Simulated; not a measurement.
**ZnNi: other elements on the same sites**

Aim: put other elements on the sites of ZnNi (Zn → Mn; Ni → Cu), relax each crystal within the symmetry of the start, and see how size, gap and stability follow.

Method: DFT r2SCAN, scalar-relativistic, plane waves, PAW.

2 further runs of the same task are left out: 2 set aside as unsound or not needed.

### 1 Starting point

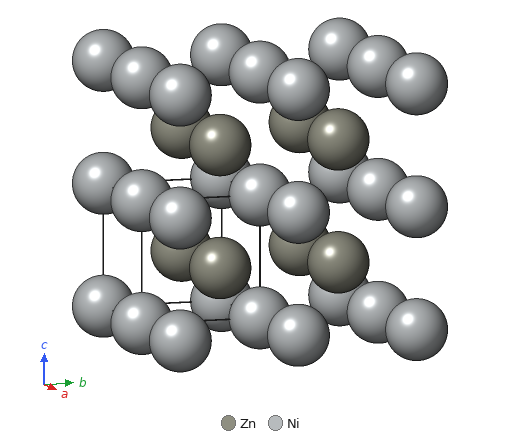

Start, viewed slightly off an axis; zinc grey, nickel light grey. 2×2×2 cells are drawn. Atoms on the faces are drawn again on the opposite ones.

Structure file:

```cif
data_structure
_symmetry_space_group_name_H-M 'P 1'
_symmetry_Int_Tables_number 1
_cell_length_a 2.8498
_cell_length_b 2.8498
_cell_length_c 2.8498
_cell_angle_alpha 90.000
_cell_angle_beta 90.000
_cell_angle_gamma 90.000
_cell_volume 23.14
loop_
_atom_site_label
_atom_site_type_symbol
_atom_site_fract_x
_atom_site_fract_y
_atom_site_fract_z
_atom_site_occupancy
Zn1 Zn 0.50000 0.50000 0.50000 1
Ni1 Ni 0.00000 0.00000 0.00000 1
```

This cell was relaxed beforehand with the same method: volume 11.57 Å³/atom, gap on the mesh none (metal), site moments up to 0.2 μB.

### 2 Swap Zn → Mn

MnNi starts from the relaxed positions of ZnNi, with all lengths scaled by 1.046, a guess from tabulated radii. Atoms that may carry a moment start with parallel spins.

### 3 A first look at the start (MnNi)

Input file input.yaml:

```yaml
crystal:
  lattice:
    - [2.9800103936, 0.0, 0.0]
    - [0.0, 2.9800103936, 0.0]
    - [0.0, 0.0, 2.9800103936]
  atoms:
    - { symbol: Mn, position: [0.5, 0.5, 0.5], spin: 4.0 }
    - { symbol: Ni, position: [0.0, 0.0, 0.0], spin: 2.0 }
basis:
  ecutwfc: 500
kpoints:
  mp_grid: { grid: [6, 6, 6] }
hamiltonian:
  xc: r2scan
scf:
  occupations: { method: gaussian, width: 0.1 }
  lower_state_search: "off"
output:
  forces: true
  stress: true
  eigenvalues: true
  populations: true
magnetization:
  spin_polarized: true
```

On the command line:

```bash
$ dft run input.yaml --threads 1 --pin off --max-ram 2560MiB --backend cpu --events-out ev --progress --plain --runs-dir out
```

Output:

```text
Warning: RAYON_NUM_THREADS=1 ignored (pool sized by the plan → 1); use --threads N
Engine: dft, x86_64-unknown-linux-gnu
Pseudopotentials: kind: paw
Pseudopotential: Mn, paw, valence charge 15, recommended cutoff 500 eV (meta_gga), Mn.paw
Pseudopotential: Ni, paw, valence charge 18, recommended cutoff 500 eV (meta_gga), Ni.paw
Functional definition: r2SCAN
  parameter k0 = 0.174
  parameter k1 = 0.065
  parameter a1 = 4.9479
  exchange = r2scan_x(k0 = k0, k1 = k1, a1 = a1)
  correlation = r2scan_c
Crystal: 2 atoms, lattice volume = 26.464 Å³
Basis set: ecut = 500 eV, 691 PW (Γ), exchange–correlation on 96×96×96 points (64 copies of the dense FFT grid, shifted against one another)
Bands: 24, of which v1, the nominal top of the filled ones, is band 17 counted from 1 (16 counted from 0)
Symmetry: 48 space group operations
Space group: Pm-3m (ITA 221), of the structure as read, at distance tolerance 3.0e-5 Å
Magnetic group: BNS 221.92 (UNI 1594), of the structure as read, at distance tolerance 3.0e-5 Å
k-points: 20 of 216
Non-local potential: Mn, projectors of the file, l = 0: 3, l = 1: 2, l = 2: 3, l = 3: 1
Non-local potential: Ni, projectors of the file, l = 0: 3, l = 1: 2, l = 2: 3, l = 3: 1
PAW form: soft (Blöchl's): semilocal exchange-correlation on the pseudo side does not see the compensation charge
PAW frozen core: Mn, regenerated for the run's functional (the file was generated under x = pbe(κ = 0.804, μ = 0.2195149727645171), c = pbe(β = 0.06672455060314922))
PAW frozen core: Ni, regenerated for the run's functional (the file was generated under x = pbe(κ = 0.804, μ = 0.2195149727645171), c = pbe(β = 0.06672455060314922))
PAW one-centre angular grid: Mn, 590 points (default); XC on 160 Gauss nodes
PAW one-centre angular grid: Ni, 590 points (default); XC on 160 Gauss nodes
Initial density: superposition of atomic densities (chi_scale 0.1, normalization cell)
Starting moments: Σ|m| = 6 μB on 2 of 2 sites
Initial wavefunctions: pseudopotential atomic-orbital guess
Functional: x = r2scan, c = r2scan; τ floored in thin density (d = 2e-4 eV/Å³)
SCF iter   1: F=-9746.826957 eV  HF=-9749.349263 eV  |F-HF|=2.52e0  |Δ(HF+E_count)|=         —  Δρ=1.56e-1 (↑4.78e-2 ↓1.56e-1)  dr2=3.64e0  dr2_τ=3.46e-2  dr2_m=2.32e0  M=4.575 μB ∫|m|=4.682 μB  β_m=0.30  ethr=3.10e-3  ⟨swp⟩=4.3  Hψ=3662  notcnv=0
preconditioner: auto → none  [metal: Δε(μ)=0.019 eV  Ē_g=10.471 eV  σ=0.100 eV  W_gap=0.11  n_scr=6 (ndim 8)  ℏωp=29.8 eV  f_vac=0.000  D(μ)=2.32/eV (n_scr^D=26)  sad-step TF]
SCF iter   2: F=-9748.680138 eV  HF=-9749.574443 eV  |F-HF|=8.94e-1  |Δ(HF+E_count)|=   2.25e-1  Δρ=7.02e-2 (↑7.02e-2 ↓3.51e-2)  dr2=1.09e0  dr2_τ=5.82e-3  dr2_m=3.20e-1  M=4.893 μB ∫|m|=5.103 μB  β_m=1.20  ethr=3.10e-3  ⟨swp⟩=3.0  Hψ=2117  notcnv=0  defer=71
Mixer restart at iter 2: flushing history
spin-set hold released at iteration 2 (the charge has settled, or the pull on large starting moments outlasts its swing): the magnetisation degrees of freedom join the quasi-Newton model from the next iteration; the mixer history was flushed
SCF iter   3: F=-9743.806819 eV  HF=-9750.067356 eV  |F-HF|=6.26e0  |Δ(HF+E_count)|=   4.93e-1  Δρ=1.38e-1 (↑4.74e-2 ↓1.38e-1)  dr2=7.29e0  dr2_τ=1.21e-2  dr2_m=6.69e-1  M=4.372 μB ∫|m|=4.686 μB  β_m=1.20  ethr=3.10e-3  ⟨swp⟩=2.9  Hψ=2194  notcnv=0  defer=71  κ⁻¹=1.0e0(r=1)
SCF iter   4: F=-9749.798856 eV  HF=-9749.395049 eV  |F-HF|=4.04e-1  |Δ(HF+E_count)|=   6.72e-1  Δρ=1.84e-2 (↑1.84e-2 ↓1.41e-2)  dr2=5.57e-2  dr2_τ=6.57e-4  dr2_m=3.96e-2  M=4.815 μB ∫|m|=5.154 μB  β_m=1.20  ethr=3.10e-3  ⟨swp⟩=2.2  Hψ=1703  notcnv=0  defer=77  κ⁻¹=1.9e-2(r=2)
SCF iter   5: F=-9749.829548 eV  HF=-9749.651432 eV  |F-HF|=1.78e-1  |Δ(HF+E_count)|=   2.56e-1  Δρ=8.87e-3 (↑7.80e-3 ↓8.87e-3)  dr2=2.34e-2  dr2_τ=4.06e-4  dr2_m=8.32e-4  M=4.844 μB ∫|m|=5.185 μB  β_m=1.20  ethr=1.69e-4  ⟨swp⟩=2.0  Hψ=2075  notcnv=0  defer=74  κ⁻¹=4.7e-4(r=3)
SCF iter   6: F=-9749.848224 eV  HF=-9749.793900 eV  |F-HF|=5.43e-2  |Δ(HF+E_count)|=   1.42e-1  Δρ=6.07e-3 (↑4.84e-3 ↓6.07e-3)  dr2=5.54e-3  dr2_τ=1.73e-4  dr2_m=2.61e-3  M=4.860 μB ∫|m|=5.200 μB  β_m=1.20  ethr=7.09e-5  ⟨swp⟩=2.0  Hψ=1927  notcnv=0  defer=74  κ⁻¹=7.4e-5(r=4)
SCF iter   7: F=-9749.854729 eV  HF=-9749.848414 eV  |F-HF|=6.31e-3  |Δ(HF+E_count)|=   5.45e-2  Δρ=1.69e-3 (↑1.62e-3 ↓1.69e-3)  dr2=1.66e-3  dr2_τ=1.07e-5  dr2_m=1.87e-5  M=4.861 μB ∫|m|=5.199 μB  β_m=1.20  ethr=1.68e-5  ⟨swp⟩=2.0  Hψ=1937  notcnv=0  defer=74  κ⁻¹=1.1e-5(r=5)
SCF iter   8: F=-9749.855141 eV  HF=-9749.853963 eV  |F-HF|=1.18e-3  |Δ(HF+E_count)|=   5.55e-3  Δρ=1.75e-3 (↑8.73e-4 ↓1.75e-3)  dr2=1.45e-3  dr2_τ=2.96e-6  dr2_m=8.45e-5  M=4.861 μB ∫|m|=5.198 μB  β_m=1.20  ethr=5.03e-6  ⟨swp⟩=2.3  Hψ=1776  notcnv=0  defer=74  κ⁻¹=2.6e-6(r=6)
SCF iter   9: F=-9749.855983 eV  HF=-9749.855620 eV  |F-HF|=3.62e-4  |Δ(HF+E_count)|=   1.66e-3  Δρ=7.54e-4 (↑4.59e-4 ↓7.54e-4)  dr2=2.38e-4  dr2_τ=7.35e-7  dr2_m=2.67e-5  M=4.861 μB ∫|m|=5.195 μB  β_m=1.20  ethr=4.39e-6  ⟨swp⟩=1.4  Hψ=1136  notcnv=0  defer=74  κ⁻¹=3.4e-7(r=7)
SCF iter  10: F=-9749.856177 eV  HF=-9749.856141 eV  |F-HF|=3.63e-5  |Δ(HF+E_count)|=   5.21e-4  Δρ=1.54e-4 (↑1.51e-4 ↓1.54e-4)  dr2=1.40e-6  dr2_τ=5.79e-8  dr2_m=4.82e-6  M=4.861 μB ∫|m|=5.194 μB  β_m=1.20  ethr=7.20e-7  ⟨swp⟩=2.4  Hψ=1671  notcnv=0  defer=74  κ⁻¹=8.4e-8(r=8)
SCF iter  11: F=-9749.856178 eV  HF=-9749.856141 eV  |F-HF|=3.64e-5  |Δ(HF+E_count)|=   4.50e-7  Δρ=1.00e-4 (↑8.21e-5 ↓1.00e-4)  dr2=3.33e-6  dr2_τ=2.16e-8  dr2_m=7.58e-7  M=4.861 μB ∫|m|=5.194 μB  β_m=1.20  ethr=4.24e-9  ⟨swp⟩=2.5  Hψ=1585  notcnv=0  defer=74  κ⁻¹=1.6e-8(r=8)
SCF iter  12: F=-9749.856184 eV  HF=-9749.856179 eV  |F-HF|=4.81e-6  |Δ(HF+E_count)|=   3.76e-5  Δρ=3.14e-5 (↑2.17e-5 ↓3.14e-5)  dr2=9.91e-8  dr2_τ=1.26e-9  dr2_m=1.26e-7  M=4.861 μB ∫|m|=5.193 μB  β_m=1.20  ethr=3.03e-10  ⟨swp⟩=8.0  Hψ=5205  notcnv=0  κ⁻¹=7.0e-7(r=8)
SCF iter  13: F=-9749.856184 eV  HF=-9749.856183 eV  |F-HF|=1.11e-6  |Δ(HF+E_count)|=   4.15e-6  Δρ=1.59e-5 (↑4.85e-6 ↓1.59e-5)  dr2=2.60e-8  dr2_τ=3.48e-10  dr2_m=2.30e-8  M=4.861 μB ∫|m|=5.193 μB  β_m=1.20  ethr=3.00e-10  ⟨swp⟩=5.5  Hψ=4077  notcnv=0  κ⁻¹=2.3e-7(r=8)
SCF iter  14: F=-9749.856184 eV  HF=-9749.856184 eV  |F-HF|=5.01e-7  |Δ(HF+E_count)|=   6.79e-7  Δρ=9.04e-6 (↑3.23e-6 ↓9.04e-6)  dr2=7.16e-9  dr2_τ=1.09e-10  dr2_m=8.29e-9  M=4.861 μB ∫|m|=5.193 μB  β_m=1.20  ethr=7.88e-11  ⟨swp⟩=4.4  Hψ=3186  notcnv=0  κ⁻¹=5.0e-8(r=8)
SCF iter  15: F=-9749.856184 eV  HF=-9749.856184 eV  |F-HF|=5.16e-8  |Δ(HF+E_count)|=   4.97e-7  Δρ=4.04e-6 (↑1.25e-6 ↓4.04e-6)  dr2=2.00e-9  dr2_τ=9.78e-12  dr2_m=1.57e-9  M=4.861 μB ∫|m|=5.193 μB  ethr=2.17e-11  ⟨swp⟩=5.0  Hψ=3866  notcnv=0
SCF 1 converged in 15 iterations: F = -9749.856184 eV  dr2 = 2.00e-9
this state was not tested for a lower state beside it, because the mixer in use, unlike msr1, does not test its closes by its own steps (another_mixer; see scf.mixing.algorithm and scf.lower_state_search)
SCF converged after 15 iterations
Magnetization: 4.8611 μB (18.9306 up, 14.0694 down)
Absolute magnetization: 5.1944 μB (∫|ρ↑−ρ↓|, with the PAW one-centre terms)
Spin contamination: 0.1550 ħ² per cell (⟨S²⟩ above its minimum at these occupations)
Per-site moments (μB) at R_I (Å): [(3.865780554087372, 1.0645654405646965), (1.0056251735636748, 1.0645654405646965)]
Free energy (F): -9749.856184 eV
Harris-Foulkes:  -9749.856184 eV  (|F-HF|=5.16e-8)
Internal energy: -9749.854175 eV  (E = F + TS)
E sigma→0 (E₀):  -9749.855180 eV
Entropy (-TS):   -0.002009 eV (-1.005 meV/atom)
Fermi energy:    15.664275 eV
--- Per-component energies (eV) ---
  E_band       = -609.125115
  E_kinetic    = 579.816360
  E_local      = -5585.630342  (includes V_loc(G=0)·N_el)
  E_nonlocal   = 888.919165
  E_hartree    = 2321.634823
  E_xc         = -186.287715
  E_vxc        = -275.285661  (∫ρ·V_xc dr)
  E_paw        = -2958.061281  (= ΣΔE_a)
  E_vpaw       = -879.847347  (= ΣTr[D̂ρ^β])
  E_aug_tail   = 0.000229  (compensation charges beyond the density's cutoff)
  E_vtau       = 19.635647  (kinetic-family band-sum trace: ∫τ·v_τ [+ j·A + Jᵃ·Aᵃ] dr)
  E_ewald      = -4809.662303
  E_core_change = -0.583112  (= ΣΔE_core)
  E_smearing   = -0.002009  (= −TS)
  E_closure    = -0.000000  (closes the sum)
  Σ components = -9749.856184   (vs F -9749.856184, Δ=0.00e0)
--- Forces (eV/Å), atoms counted from 1 ---
  atom   1  Mn     0.00000000    -0.00000000    -0.00000000
  atom   2  Ni    -0.00000000    -0.00000000    -0.00000000
  max |Σ_I F_I| component: 1.03e-28 eV/Å
--- Stress (GPa, compression-positive) ---
       -8.249010      -0.000000       0.000000
       -0.000000      -8.249010       0.000000
        0.000000       0.000000      -8.249010
  P = ⅓ Tr σ = -8.2490 GPa (-82.490 kbar)
--- Band table (eV; the first three rows and the last of 40) ---
  k-point 0 ↑: bands = ["-92.6846", "-69.1371", "-51.5678", "-51.5678", "-51.5678", "-36.5769", "-36.5769", "-36.5769", "6.7742", "10.3801", "10.3801", "12.4029", "12.4029", "12.4029", "13.1934", "13.1934", "14.2760", "14.2760", "14.2760", "23.7782", "23.7782", "23.7782", "29.1699", "29.1699"]
  k-point 1 ↑: bands = ["-92.6844", "-69.1360", "-51.5710", "-51.5675", "-51.5675", "-36.5917", "-36.5759", "-36.5759", "7.2973", "10.5607", "10.5707", "12.4068", "12.4068", "12.5240", "13.0135", "13.2641", "13.9460", "13.9460", "14.1497", "20.8431", "24.6760", "24.6760", "29.3550", "30.6110"]
  k-point 2 ↑: bands = ["-92.6840", "-69.1338", "-51.5775", "-51.5669", "-51.5669", "-36.6212", "-36.5740", "-36.5740", "8.7318", "10.8497", "11.0925", "12.4820", "12.4820", "12.5120", "12.8549", "13.2931", "13.2931", "13.4637", "13.8083", "16.9681", "26.9986", "26.9986", "29.9525", "31.3959"]
  k-point 19 ↓: bands = ["-90.8977", "-63.6016", "-49.8407", "-49.8407", "-49.8407", "-31.1317", "-31.1317", "-31.1317", "12.5822", "12.5822", "12.5822", "14.4075", "14.4075", "14.4075", "15.6113", "15.6113", "19.3820", "19.3820", "23.1350", "23.2162", "23.2162", "23.2162", "24.5163", "24.5163"]
--- Löwdin populations: 2 sites ---
  site symbol       q [e]    m [muB]
     0     Mn     14.6209     4.1154
     1     Ni     17.8203     0.9234
  spilling = 0.016933 (of n_electrons = 33.000000)
```

Wall time 3.9 s (1 thread of Intel Xeon 6975P-C (Granite Rapids), shared host); peak memory 0.41 GiB.

Per atom:

```
atom  moment in the atom's sphere (μB)  Löwdin electrons
 Mn1                              3.87             14.62
 Ni2                              1.01             17.82
```

The Löwdin counts miss 0.56 of the 33 electrons, which the atomic orbitals do not span, so they are no charges.

From the probe: pressure -8.2 GPa, largest force 0.00 eV/Å, gap on this mesh none (metal). With stress or forces this large, a rough relaxation on a coarse mesh goes ahead of the careful one.

[end of part 1 of 4]
